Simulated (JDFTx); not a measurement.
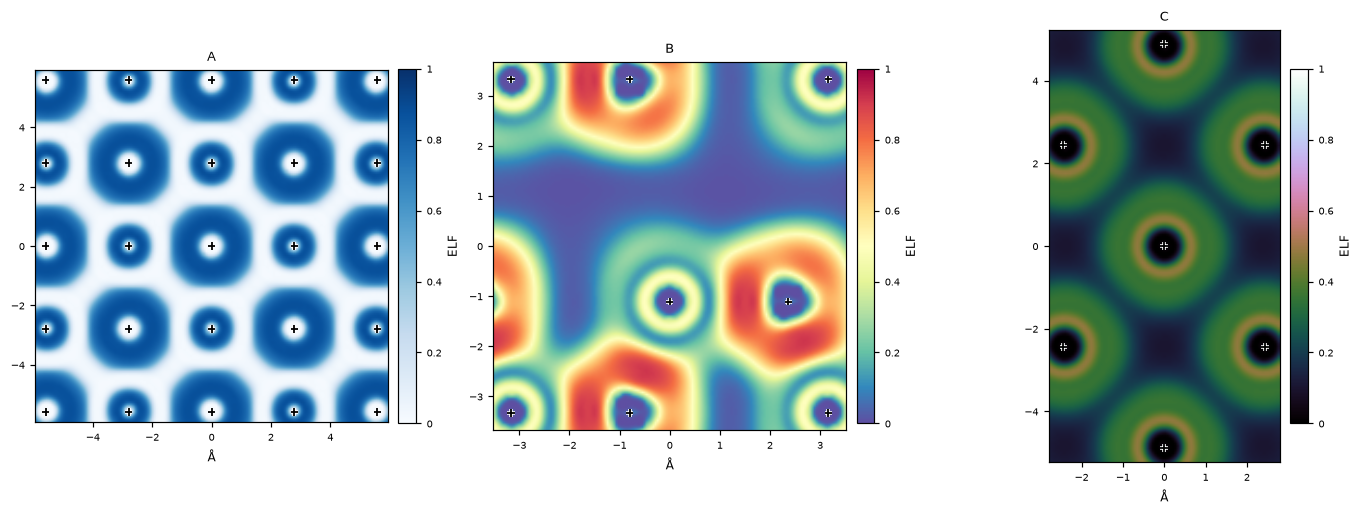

The electron localisation function of 3 systems, each on a plane through atoms (crosses mark nuclei in the plane).

Computed with JDFTx, Kohn-Sham DFT of a periodic cell, PBEsol, PseudoDojo-SR-PBEsol-0.4.1-standard.

System 1: Pb, the (010) plane of the conventional cell. Space group Fm-3m.

```
Pb
1.0
     4.88314    0.00000    0.00000
     0.00000    4.88314    0.00000
     0.00000    0.00000    4.88314
Pb
4
Direct
  0.00000 0.00000 0.00000
  0.50000 0.50000 0.00000
  0.50000 0.00000 0.50000
  0.00000 0.50000 0.50000
```

System 2: GaP, the (110) plane of the conventional cell. Space group P6₃mc; a cell that goes back to a database of computed crystals (as listed there, or changed since), not necessarily the ambient phase.

```
Ga P
1.0
     3.84172    0.00000    0.00000
    -1.92086    3.32703    0.00000
     0.00000    0.00000    6.33293
Ga P
2 2
Direct
  0.33333 0.66667 0.00005
  0.66667 0.33333 0.50005
  0.33333 0.66667 0.37395
  0.66667 0.33333 0.87395
```

System 3: NaCl, the (001) plane of the conventional cell. Space group Fm-3m; a cell that goes back to a database of computed crystals (as listed there, or changed since), not necessarily the ambient phase.

```
Cl Na
1.0
     5.58813    0.00000    0.00000
     0.00000    5.58813    0.00000
     0.00000    0.00000    5.58813
Cl Na
4 4
Direct
  0.50000 0.00000 0.00000
  0.00000 0.50000 0.00000
  0.00000 0.00000 0.50000
  0.50000 0.50000 0.50000
  0.00000 0.00000 0.00000
  0.50000 0.50000 0.00000
  0.50000 0.00000 0.50000
  0.00000 0.50000 0.50000
```

Question: Match each panel to its system.

Answer: Panel A is system 3, NaCl: the plane holds Cl and Na. Na–Cl (2.79 Å): the ELF peaks at about 0.90 in the valence shell of Cl, 0.8 Å from its nucleus, and falls to about 0 next to Na (a closed-shell, largely ionic contact). Panel B is system 2, GaP: the plane holds Ga and P. Ga–P (2.36 Å): the ELF peaks at about 0.90 in the valence shell of P, 0.9 Å from its nucleus, and is about 0.75 at the midpoint. Panel C is system 1, Pb: the plane holds Pb. Pb–Pb (3.45 Å): the ELF is about 0.20 at the midpoint; no localised pair shows between them.

Wall-clock times: PBEsol equation of state, 14 s; PBEsol single point (2 runs, 2 to 4 atoms), 94 s to 5.8 min each. They ran on one thread of Arm Neoverse V1. Launch command of the longest: `jdftx -c 1 -i GaP.in -o GaP.out`. This isn't a like-for-like benchmark. The hosts were shared with other jobs, which can slow a run.
